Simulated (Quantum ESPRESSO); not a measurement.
## Band-structure run of SiO2 (part 1 of 2)

The run: band-structure run of SiO2 (12 atoms in the cell). Method and program: Kohn-Sham DFT of a periodic cell, r2SCAN, SG15 PBE 1.2, no spin polarisation (Quantum ESPRESSO 7.5).

The structure derives from an entry of the Crystallography Open Database.

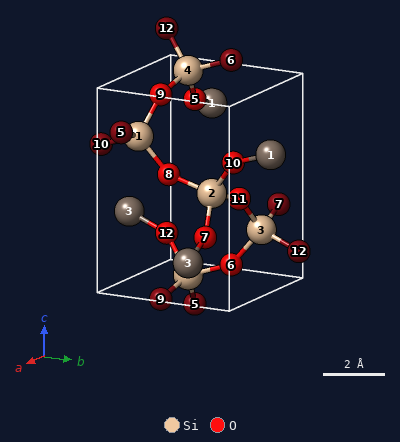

The structure (ball-and-stick view of the cell of the calculation, seen at an oblique angle; neighbours outside the cell are drawn fainter; atoms are numbered from 1 in the order of the input). An atom can appear more than once, as a periodic image. Near neighbours in the periodic cell (some may lie outside the picture): Si has 4 O at 1.60 to 1.61 Å; O has 2 Si at 1.60 to 1.61 Å.

Input file:
```
&CONTROL
  calculation = 'scf'
  prefix = 'pwscf'
  outdir = './tmp'
  pseudo_dir = './pseudo'
  tprnfor = .true.
  tstress = .true.
  disk_io = 'low'
/
&SYSTEM
  ibrav = 0
  celldm(1) = 8
  nat = 12
  ntyp = 2
  ecutwfc = 88
  nbnd = 43
  input_dft = 'r2scan'
  occupations = 'smearing'
  smearing = 'fd'
  degauss = 0.00367493
  nosym = .true.
/
&ELECTRONS
  conv_thr = 1d-08
  electron_maxstep = 120
  mixing_beta = 0.5
/
ATOMIC_SPECIES
Si    28.0850 Si_ONCV_PBE-1.2.upf
O     15.9990 O_ONCV_PBE-1.2.upf
CELL_PARAMETERS alat
  1.1768269441107   0.0000000000000   0.0000000000000
  0.0000000000000   1.1768269441107   0.0000000000000
  0.0000000000000   0.0000000000000   1.6447703757212
ATOMIC_POSITIONS crystal
Si     0.7989700000    0.2010300000    0.7500000000
Si     0.7010300000    0.7010300000    0.5000000000
Si     0.2010300000    0.7989700000    0.2500000000
Si     0.2989700000    0.2989700000    0.0000000000
O      0.1034700000    0.2398900000    0.8218700000
O      0.2601100000    0.6034700000    0.0718700000
O      0.8965300000    0.7601100000    0.3218700000
O      0.7398900000    0.3965300000    0.5718700000
O      0.6034700000    0.2601100000    0.9281300000
O      0.7601100000    0.8965300000    0.6781300000
O      0.3965300000    0.7398900000    0.4281300000
O      0.2398900000    0.1034700000    0.1781300000
K_POINTS automatic
5 5 3 0 0 0
```

File bands.in:
```
&CONTROL
  calculation = 'bands'
  prefix = 'pwscf'
  outdir = './tmp'
  pseudo_dir = './pseudo'
  disk_io = 'low'
  verbosity = 'high'
/
&SYSTEM
  ibrav = 0
  celldm(1) = 8
  nat = 12
  ntyp = 2
  ecutwfc = 88
  nbnd = 43
  input_dft = 'r2scan'
  occupations = 'smearing'
  smearing = 'fd'
  degauss = 0.00367493
  nosym = .true.
/
&ELECTRONS
  conv_thr = 1d-08
  electron_maxstep = 120
  mixing_beta = 0.5
  diago_full_acc = .true.
  startingwfc = 'random'
/
ATOMIC_SPECIES
Si    28.0850 Si_ONCV_PBE-1.2.upf
O     15.9990 O_ONCV_PBE-1.2.upf
CELL_PARAMETERS alat
  1.1768269441107   0.0000000000000   0.0000000000000
  0.0000000000000   1.1768269441107   0.0000000000000
  0.0000000000000   0.0000000000000   1.6447703757212
ATOMIC_POSITIONS crystal
Si     0.7989700000    0.2010300000    0.7500000000
Si     0.7010300000    0.7010300000    0.5000000000
Si     0.2010300000    0.7989700000    0.2500000000
Si     0.2989700000    0.2989700000    0.0000000000
O      0.1034700000    0.2398900000    0.8218700000
O      0.2601100000    0.6034700000    0.0718700000
O      0.8965300000    0.7601100000    0.3218700000
O      0.7398900000    0.3965300000    0.5718700000
O      0.6034700000    0.2601100000    0.9281300000
O      0.7601100000    0.8965300000    0.6781300000
O      0.3965300000    0.7398900000    0.4281300000
O      0.2398900000    0.1034700000    0.1781300000
K_POINTS crystal
60
 0.0000000000  0.0000000000  0.0000000000 1
 0.0000000000  0.0833333333  0.0000000000 1
 0.0000000000  0.1666666667  0.0000000000 1
 0.0000000000  0.2500000000  0.0000000000 1
 0.0000000000  0.3333333333  0.0000000000 1
 0.0000000000  0.4166666667  0.0000000000 1
 0.0000000000  0.5000000000  0.0000000000 1
 0.0833333333  0.5000000000  0.0000000000 1
 0.1666666667  0.5000000000  0.0000000000 1
 0.2500000000  0.5000000000  0.0000000000 1
 0.3333333333  0.5000000000  0.0000000000 1
 0.4166666667  0.5000000000  0.0000000000 1
 0.5000000000  0.5000000000  0.0000000000 1
 0.4444444444  0.4444444444  0.0000000000 1
 0.3888888889  0.3888888889  0.0000000000 1
 0.3333333333  0.3333333333  0.0000000000 1
 0.2777777778  0.2777777778  0.0000000000 1
 0.2222222222  0.2222222222  0.0000000000 1
 0.1666666667  0.1666666667  0.0000000000 1
 0.1111111111  0.1111111111  0.0000000000 1
 0.0555555556  0.0555555556  0.0000000000 1
 0.0000000000  0.0000000000  0.0000000000 1
 0.0000000000  0.0000000000  0.1250000000 1
 0.0000000000  0.0000000000  0.2500000000 1
 0.0000000000  0.0000000000  0.3750000000 1
 0.0000000000  0.0000000000  0.5000000000 1
 0.0000000000  0.0833333333  0.5000000000 1
 0.0000000000  0.1666666667  0.5000000000 1
 0.0000000000  0.2500000000  0.5000000000 1
 0.0000000000  0.3333333333  0.5000000000 1
 0.0000000000  0.4166666667  0.5000000000 1
 0.0000000000  0.5000000000  0.5000000000 1
 0.0714285714  0.5000000000  0.5000000000 1
 0.1428571429  0.5000000000  0.5000000000 1
 0.2142857143  0.5000000000  0.5000000000 1
 0.2857142857  0.5000000000  0.5000000000 1
 0.3571428571  0.5000000000  0.5000000000 1
 0.4285714286  0.5000000000  0.5000000000 1
 0.5000000000  0.5000000000  0.5000000000 1
 0.4500000000  0.4500000000  0.5000000000 1
 0.4000000000  0.4000000000  0.5000000000 1
 0.3500000000  0.3500000000  0.5000000000 1
 0.3000000000  0.3000000000  0.5000000000 1
 0.2500000000  0.2500000000  0.5000000000 1
 0.2000000000  0.2000000000  0.5000000000 1
 0.1500000000  0.1500000000  0.5000000000 1
 0.1000000000  0.1000000000  0.5000000000 1
 0.0500000000  0.0500000000  0.5000000000 1
 0.0000000000  0.0000000000  0.5000000000 1
 0.0000000000  0.5000000000  0.0000000000 1
 0.0000000000  0.5000000000  0.1250000000 1
 0.0000000000  0.5000000000  0.2500000000 1
 0.0000000000  0.5000000000  0.3750000000 1
 0.0000000000  0.5000000000  0.5000000000 1
 0.5000000000  0.5000000000  0.0000000000 1
 0.5000000000  0.5000000000  0.1000000000 1
 0.5000000000  0.5000000000  0.2000000000 1
 0.5000000000  0.5000000000  0.3000000000 1
 0.5000000000  0.5000000000  0.4000000000 1
 0.5000000000  0.5000000000  0.5000000000 1
```

Launch command:
```bash
OMP_NUM_THREADS=1 mpirun -n 2 pw.x -nk 2 -in pw.in > pw.out
OMP_NUM_THREADS=1 mpirun -n 2 pw.x -nk 2 -in bands.in > bands.out
```

What the program printed:
```
This program is part of the open-source Quantum ESPRESSO suite
     for quantum simulation of materials; please cite
         "P. Giannozzi et al., J. Phys.:Condens. Matter 21 395502 (2009);
         "P. Giannozzi et al., J. Phys.:Condens. Matter 29 465901 (2017);
         "P. Giannozzi et al., J. Chem. Phys. 152 154105 (2020);
          URL
     in publications or presentations arising from this work. More details at

     IMPORTANT: XC functional enforced from input :
     Exchange-correlation= R2SCAN
                           (   0   0   0   0   0 497 498)
     Any further DFT definition will be discarded
     Please, verify this is what you really want

     K-points division:     npool     =       2
     Subspace diagonalization in iterative solution of the eigenvalue problem:
     a serial algorithm will be used

     G-vector sticks info
     --------------------
     sticks:   dense  smooth     PW     G-vecs:    dense   smooth      PW
     Sum        2477    2477    673               130035   130035   18521

     Using Slab Decomposition

     bravais-lattice index     =            0
     lattice parameter (alat)  =       8.0000  a.u.
     unit-cell volume          =    1166.2736 (a.u.)^3
     number of atoms/cell      =           12
     number of atomic types    =            2
     number of electrons       =        64.00
     number of Kohn-Sham states=           43
     kinetic-energy cutoff     =      88.0000  Ry
     charge density cutoff     =     352.0000  Ry
     scf convergence threshold =      1.0E-08
     mixing beta               =       0.5000
     number of iterations used =            8  plain     mixing
     Exchange-correlation= R2SCAN
                           (   0   0   0   0   0 497 498)

     celldm(1)=   8.000000  celldm(2)=   0.000000  celldm(3)=   0.000000
     celldm(4)=   0.000000  celldm(5)=   0.000000  celldm(6)=   0.000000

     crystal axes: (cart. coord. in units of alat)
               a(1) = (   1.176827   0.000000   0.000000 )
               a(2) = (   0.000000   1.176827   0.000000 )
               a(3) = (   0.000000   0.000000   1.644770 )

     reciprocal axes: (cart. coord. in units 2 pi/alat)
               b(1) = (  0.849743  0.000000  0.000000 )
               b(2) = (  0.000000  0.849743  0.000000 )
               b(3) = (  0.000000  0.000000  0.607988 )

     PseudoPot. # 1 for Si read from file:
     Si_ONCV_PBE-1.2.upf
     Pseudo is Norm-conserving, Zval =  4.0
     Generated using ONCVPSP code by D. R. Hamann
     Using radial grid of  602 points,  4 beta functions with:
                l(1) =   0
                l(2) =   0
                l(3) =   1
                l(4) =   1

     PseudoPot. # 2 for O  read from file:
     O_ONCV_PBE-1.2.upf
     Pseudo is Norm-conserving, Zval =  6.0
     Generated using ONCVPSP code by D. R. Hamann
     Using radial grid of  602 points,  4 beta functions with:
                l(1) =   0
                l(2) =   0
                l(3) =   1
                l(4) =   1

     atomic species   valence    mass     pseudopotential
     Si                4.00    28.08500     Si( 1.00)
     O                 6.00    15.99900     O ( 1.00)

     No symmetry found

   Cartesian axes

     site n.     atom                  positions (alat units)
         1        Si     tau(   1) = (   0.9402494   0.2365775   1.2335778  )
         2        Si     tau(   2) = (   0.8249910   0.8249910   0.8223852  )
         3        Si     tau(   3) = (   0.2365775   0.9402494   0.4111926  )
         4        Si     tau(   4) = (   0.3518360   0.3518360   0.0000000  )
         5        O      tau(   5) = (   0.1217663   0.2823090   1.3517874  )
         6        O      tau(   6) = (   0.3061045   0.7101798   0.1182096  )
         7        O      tau(   7) = (   1.0550607   0.8945179   0.5294022  )
         8        O      tau(   8) = (   0.8707225   0.4666472   0.9405948  )
         9        O      tau(   9) = (   0.7101798   0.3061045   1.5265607  )
        10        O      tau(  10) = (   0.8945179   1.0550607   1.1153681  )
        11        O      tau(  11) = (   0.4666472   0.8707225   0.7041755  )
        12        O      tau(  12) = (   0.2823090   0.1217663   0.2929829  )

     number of k points=    38  Fermi-Dirac smearing, width (Ry)=  0.0037
                       cart. coord. in units 2pi/alat
        k(    1) = (   0.0000000   0.0000000   0.0000000), wk =   0.0266667
        k(    2) = (   0.0000000   0.0000000   0.2026625), wk =   0.0533333
        k(    3) = (   0.0000000   0.1699485   0.0000000), wk =   0.0533333
        k(    4) = (   0.0000000   0.1699485   0.2026625), wk =   0.0533333
        k(    5) = (   0.0000000   0.1699485  -0.2026625), wk =   0.0533333
        k(    6) = (   0.0000000   0.3398970   0.0000000), wk =   0.0533333
        k(    7) = (   0.0000000   0.3398970   0.2026625), wk =   0.0533333
        k(    8) = (   0.0000000   0.3398970  -0.2026625), wk =   0.0533333
        k(    9) = (   0.1699485   0.0000000   0.0000000), wk =   0.0533333
        k(   10) = (   0.1699485   0.0000000   0.2026625), wk =   0.0533333
        k(   11) = (   0.1699485   0.0000000  -0.2026625), wk =   0.0533333
        k(   12) = (   0.1699485   0.1699485   0.0000000), wk =   0.0533333
        k(   13) = (   0.1699485   0.1699485   0.2026625), wk =   0.0533333
        k(   14) = (   0.1699485   0.1699485  -0.2026625), wk =   0.0533333
        k(   15) = (   0.1699485   0.3398970   0.0000000), wk =   0.0533333
        k(   16) = (   0.1699485   0.3398970   0.2026625), wk =   0.0533333
        k(   17) = (   0.1699485   0.3398970  -0.2026625), wk =   0.0533333
        k(   18) = (   0.1699485  -0.3398970   0.0000000), wk =   0.0533333
        k(   19) = (   0.1699485  -0.3398970   0.2026625), wk =   0.0533333
        k(   20) = (   0.1699485  -0.3398970  -0.2026625), wk =   0.0533333
        k(   21) = (   0.1699485  -0.1699485   0.0000000), wk =   0.0533333
        k(   22) = (   0.1699485  -0.1699485   0.2026625), wk =   0.0533333
        k(   23) = (   0.1699485  -0.1699485  -0.2026625), wk =   0.0533333
        k(   24) = (   0.3398970   0.0000000   0.0000000), wk =   0.0533333
        k(   25) = (   0.3398970   0.0000000   0.2026625), wk =   0.0533333
        k(   26) = (   0.3398970   0.0000000  -0.2026625), wk =   0.0533333
        k(   27) = (   0.3398970   0.1699485   0.0000000), wk =   0.0533333
        k(   28) = (   0.3398970   0.1699485   0.2026625), wk =   0.0533333
        k(   29) = (   0.3398970   0.1699485  -0.2026625), wk =   0.0533333
        k(   30) = (   0.3398970   0.3398970   0.0000000), wk =   0.0533333
        k(   31) = (   0.3398970   0.3398970   0.2026625), wk =   0.0533333
        k(   32) = (   0.3398970   0.3398970  -0.2026625), wk =   0.0533333
        k(   33) = (   0.3398970  -0.3398970   0.0000000), wk =   0.0533333
        k(   34) = (   0.3398970  -0.3398970   0.2026625), wk =   0.0533333
        k(   35) = (   0.3398970  -0.3398970  -0.2026625), wk =   0.0533333
        k(   36) = (   0.3398970  -0.1699485   0.0000000), wk =   0.0533333
        k(   37) = (   0.3398970  -0.1699485   0.2026625), wk =   0.0533333
        k(   38) = (   0.3398970  -0.1699485  -0.2026625), wk =   0.0533333

     Dense  grid:   130035 G-vectors     FFT dimensions: (  60,  60,  80)

     WARNING: libxc functional with ID  497 depends
      on external parameters: check the user_guide of
      QE if you need to modify them or to check their
      default values.

     WARNING: libxc functional with ID  498 depends
      on external parameters: check the user_guide of
      QE if you need to modify them or to check their
      default values.

     Initial potential from superposition of free atoms

     starting charge      63.8075, renormalised to      64.0000
     Starting wfcs are random

     Self-consistent Calculation

     iteration #  1     ecut=    88.00 Ry     beta= 0.50
     Davidson diagonalization with overlap
     ethr =  1.00E-02,  avg # of iterations = 11.7

     total energy              =    -287.94296427 Ry
     estimated scf accuracy    <     109.67994549 Ry

     iteration #  2     ecut=    88.00 Ry     beta= 0.50
     Davidson diagonalization with overlap
     ethr =  1.00E-02,  avg # of iterations =  1.0

     total energy              =    -288.45012063 Ry
     estimated scf accuracy    <      18.56656769 Ry

     iteration #  3     ecut=    88.00 Ry     beta= 0.50
     Davidson diagonalization with overlap
     ethr =  1.00E-02,  avg # of iterations =  1.0

     total energy              =    -288.48261816 Ry
     estimated scf accuracy    <       0.55390368 Ry

     iteration #  4     ecut=    88.00 Ry     beta= 0.50
     Davidson diagonalization with overlap
     ethr =  8.65E-04,  avg # of iterations =  1.0

     total energy              =    -288.48594851 Ry
     estimated scf accuracy    <       0.00307676 Ry

     iteration #  5     ecut=    88.00 Ry     beta= 0.50
     Davidson diagonalization with overlap
     c_bands:  2 eigenvalues not converged
     ethr =  4.81E-06,  avg # of iterations = 11.4

     total energy              =    -288.48661674 Ry
     estimated scf accuracy    <       0.00021631 Ry

     iteration #  6     ecut=    88.00 Ry     beta= 0.50
     Davidson diagonalization with overlap
     ethr =  3.38E-07,  avg # of iterations =  2.4

     total energy              =    -288.48663976 Ry
     estimated scf accuracy    <       0.00005238 Ry

     iteration #  7     ecut=    88.00 Ry     beta= 0.50
     Davidson diagonalization with overlap
     ethr =  8.18E-08,  avg # of iterations =  1.2

     total energy              =    -288.48664275 Ry
     estimated scf accuracy    <       0.00002874 Ry

     iteration #  8     ecut=    88.00 Ry     beta= 0.50
     Davidson diagonalization with overlap
     ethr =  4.49E-08,  avg # of iterations =  1.0

     total energy              =    -288.48664367 Ry
     estimated scf accuracy    <       0.00000075 Ry

     iteration #  9     ecut=    88.00 Ry     beta= 0.50
     Davidson diagonalization with overlap
     ethr =  1.17E-09,  avg # of iterations =  2.0

     total energy              =    -288.48664374 Ry
     estimated scf accuracy    <       0.00000044 Ry

     iteration # 10     ecut=    88.00 Ry     beta= 0.50
     Davidson diagonalization with overlap
     ethr =  6.87E-10,  avg # of iterations =  1.0

     total energy              =    -288.48664375 Ry
     estimated scf accuracy    <       0.00000005 Ry

     iteration # 11     ecut=    88.00 Ry     beta= 0.50
     Davidson diagonalization with overlap
     ethr =  7.38E-11,  avg # of iterations =  1.1

     End of self-consistent calculation

          k = 0.0000 0.0000 0.0000 ( 16187 PWs)   bands (ev):

   -19.7519 -18.8539 -18.8539 -17.7157 -17.6631 -17.6598 -17.6494 -17.6494
    -8.8273  -6.6852  -6.6852  -5.0237  -4.9023  -4.9023  -4.4154  -4.2534
    -2.1292  -2.1106  -2.1106  -1.5440  -1.4749  -1.1806  -0.9691  -0.9375
    -0.9375  -0.4486  -0.4486  -0.3398   0.2129   0.6061   0.6061   0.8861
     7.1988  10.5765  10.5765  11.0906  11.0906  11.5548  12.0106  12.9085
    12.9085  12.9486  13.2433

          k = 0.0000 0.0000 0.2027 ( 16255 PWs)   bands (ev):

   -19.6403 -19.3231 -18.3279 -17.8908 -17.6605 -17.6564 -17.6543 -17.6506
    -8.5189  -7.7134  -5.7596  -5.1980  -4.8348  -4.7324  -4.5817  -4.4238
    -2.0674  -2.0553  -1.9015  -1.5089  -1.3667  -1.1521  -1.1353  -1.0836
    -1.0001  -0.9342  -0.1236   0.1552   0.2967   0.3106   0.5311   0.6854
     7.8090   9.2367  11.1044  11.4573  11.6382  11.6618  11.6641  12.4968
    12.6081  13.0369  13.0953

          k = 0.0000 0.1699 0.0000 ( 16218 PWs)   bands (ev):

   -19.6692 -18.9378 -18.7557 -17.7868 -17.7197 -17.6832 -17.6596 -17.6501
    -8.6153  -6.9006  -6.4540  -5.0156  -4.9259  -4.8299  -4.4472  -4.2808
    -2.3366  -2.0433  -1.9652  -1.4865  -1.4650  -1.2420  -1.1481  -0.9278
    -0.8650  -0.6331  -0.3114  -0.2911   0.1474   0.4678   0.5679   0.7673
     7.6224  10.6561  10.7055  11.0872  11.1988  11.6466  11.7227  12.0016
    13.0082  13.1536  13.2457

          k = 0.0000 0.1699 0.2027 ( 16246 PWs)   bands (ev):

   -19.5671 -19.2806 -18.3675 -17.9768 -17.6857 -17.6795 -17.6567 -17.6522
    -8.3475  -7.6430  -5.7678  -5.2134  -4.7920  -4.7317  -4.5771  -4.4345
    -2.2107  -2.0090  -1.8791  -1.6817  -1.4013  -1.2727  -1.0723  -0.9627
    -0.9262  -0.8478  -0.2438   0.0445   0.1942   0.3328   0.4255   0.7286
     8.1632   9.4691  11.0592  11.3619  11.4816  11.7492  11.8032  11.9826
    12.2970  12.7705  13.1436

          k = 0.0000 0.1699-0.2027 ( 16246 PWs)   bands (ev):

   -19.5671 -19.2806 -18.3675 -17.9768 -17.6857 -17.6795 -17.6567 -17.6522
    -8.3475  -7.6430  -5.7678  -5.2134  -4.7920  -4.7317  -4.5771  -4.4345
    -2.2107  -2.0090  -1.8791  -1.6817  -1.4013  -1.2727  -1.0723  -0.9627
    -0.9262  -0.8478  -0.2438   0.0445   0.1942   0.3328   0.4255   0.7286
     8.1632   9.4691  11.0592  11.3619  11.4816  11.7492  11.8032  11.9826
    12.2970  12.7705  13.1433

          k = 0.0000 0.3399 0.0000 ( 16280 PWs)   bands (ev):

   -19.4473 -19.1651 -18.4850 -18.1177 -17.7253 -17.7159 -17.6561 -17.6524
    -8.0804  -7.4359  -5.9049  -5.3574  -4.7474  -4.6028  -4.5697  -4.3821
    -2.3374  -2.0194  -1.8461  -1.7653  -1.4504  -1.3457  -1.2716  -0.9412
    -0.8325  -0.6346  -0.4025   0.0546   0.0741   0.2924   0.4632   0.4719
     8.6712  10.0151  10.9462  11.0147  11.3700  11.4775  11.7839  12.2151
    12.3114  12.8304  12.9043

          k = 0.0000 0.3399 0.2027 ( 16238 PWs)   bands (ev):

   -19.3896 -19.2527 -18.3854 -18.2085 -17.7118 -17.7084 -17.6551 -17.6533
    -7.9619  -7.6558  -5.6482  -5.3764  -4.6864  -4.6431  -4.6089  -4.4951
    -2.3427  -2.1732  -1.7425  -1.7150  -1.4228  -1.3591  -1.1433  -0.9787
    -0.8706  -0.8040  -0.2190  -0.1128   0.0082   0.0819   0.5925   0.7153
     9.0635   9.9803  10.4867  11.0065  11.0879  11.2582  11.9661  12.1573
    12.3021  12.5658  13.2165

          k = 0.0000 0.3399-0.2027 ( 16238 PWs)   bands (ev):
```

The r2SCAN band structure behind this (12 atoms in its input) took 16 min of wall time on 2 MPI ranks of Intel Xeon 6975P-C (Granite Rapids). The host was shared, so the time is rough.
